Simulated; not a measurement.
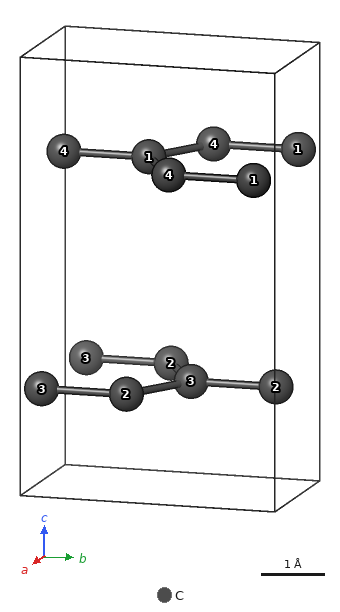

This is a symmetric starting cell of C. A ball-and-stick model of the conventional cell (2 times the calculation's cell), seen slightly off an axis. Lengths and directions refer to the drawn axes.

Computed with an electronic-structure code, DFT r2SCAN, scalar-relativistic, plane waves, PAW. Set-up: plane-wave cutoff 500 eV; k-point mesh 21 × 21 × 6; occupations gaussian; smearing width 0.1 eV; no spin polarisation.

Now this is done to it. All lengths are scaled by −0.4 % (volume −1.1 %), the atoms keeping their fractional coordinates. No relaxation follows. The starting cell wasn't computed here and needn't be at equilibrium, so the pressure needn't be due to the change alone.

What does the calculation give for the changed structure?

Answer. Near-neighbour distances before and after: C–C 1.418 → 1.412 Å. The space group stays Cmme (No. 67). The pressure is 2.9 GPa (not all of it need come from the change, since the unchanged cell can be under pressure at this level too). The principal stresses (compression positive) are 4.5 GPa along a, 4.3 GPa along b, −0.1 GPa along c. The largest forces, 0.024 eV/Å, act on C1, C2, C3 and C4.

The r2SCAN single point behind this (4 atoms in its input) took 59 s on one thread (processor not recorded). Launch command: `dft run input.yaml --threads 1 --pin off --max-ram 1331MiB --backend cpu --events-out ev --progress --plain --runs-dir out`. The program was a development build.
